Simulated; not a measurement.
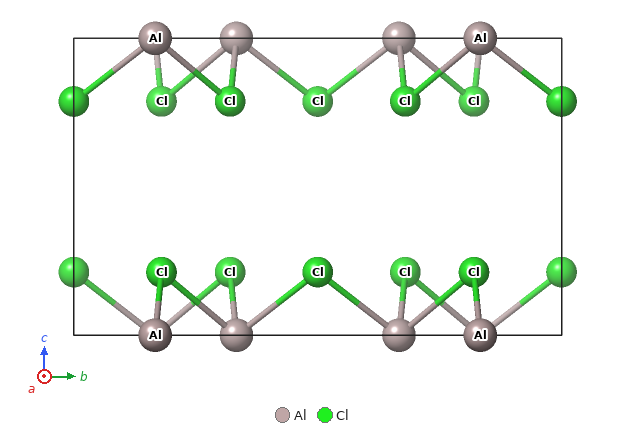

The figure gives a ball-and-stick picture of the atoms, viewed along the a axis. The frame is the conventional unit cell; atoms at its boundary are shown with their periodic copies.

Cell parameters: a = 5.93 Å, b = 10.28 Å, c = 6.54 Å, α = 90.00°, β = 106.98°, γ = 90.00°.

Bonding distances used: Al–Cl up to 2.90 Å (cut-off distances).

The composition is AlCl$_{3}$.

Question: To which lattice type does it belong?

Answer: Base-centred monoclinic.

Question: How many neighbours does Cl have, and of what kind?

Answer: Each Cl has two Al in a bent arrangement at about 2.3 Å.

Question: What is the topology of the bonding, in broad terms?

Answer: The bonds build AlCl3 layers parallel to (001).

The structure comes from a structure as deposited in the Crystallography Open Database. Earlier steps of the study, as a rule a relaxation of our own, may have changed the cell and positions, so they can lie some per cent off the listed ones. It was run through an electronic-structure code as a DFT input.

A run of the PBEsol single point behind this (8 atoms in its input) took 21 s on 2 threads of Arm Neoverse V2, with a peak memory of 0.57 GiB. Command: `dft run input.yaml --threads 2 --pin off --max-ram 5120MiB --backend cpu --events-out ev --progress --plain --runs-dir out`. The host was shared, and the program was a development build.
